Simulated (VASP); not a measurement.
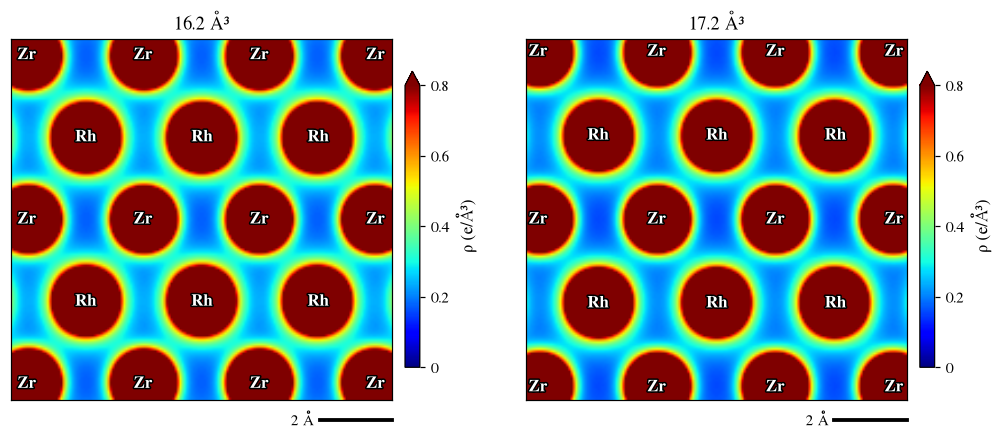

ZrRh. The valence charge density (pseudo) of cells scaled evenly to different volumes (given per atom above each panel), on the (11̄0) plane of each (indices in the axes of the cell below), at one length scale and on one colour scale.

These are results of Kohn-Sham DFT of a periodic cell, PBEsol, VASP PAW PBE potentials, recommended in VASP 6.6.1, not measurements.

In a PAW calculation such maps are meaningful between the atoms, not at the nuclei.

The largest cell:

```yaml
crystal:
  lattice:
    - [3.25500, 0.00000, 0.00000]
    - [0.00000, 3.25500, 0.00000]
    - [0.00000, 0.00000, 3.25500]
  atoms:
    - { symbol: Zr, position: [0.50000, 0.50000, 0.50000] }
    - { symbol: Rh, position: [0.00000, 0.00000, 0.00000] }
```

| volume (Å³/atom) | Zr–Rh contact in the plane (Å) | ρ at its midpoint (e/Å³) | pressure (GPa) | 
| --- | --- | --- | --- |
| 16.21 | 2.761 | 0.315 | 12.5 | 
| 16.55 | 2.781 | ? | ? | 
| 17.24 | 2.819 | 0.289 | 0.1 | 

Q: What values belong in the row with question marks?

A: Over the known rows ln ρ falls by 1.49 per Å of Zr–Rh distance (the line through the two), which gives 0.306 e/Å³ at 2.781 Å; the calculation gives 0.305 e/Å³. For the pressure, a straight line in volume between the neighbouring rows gives 8.4 GPa; the calculation gives 7.9, lower because pressure rises ever faster on compression.

Time and hardware: 3 timed runs behind this (PBEsol single point; inputs of 2 atoms) took 8.7 to 9.1 s of wall time each, on one MPI rank of Intel Xeon Platinum 8375C (Ice Lake). Launch command: `mpirun -np 1 vasp_std > vasp.out`. The hosts were shared with other jobs, which can slow a run.
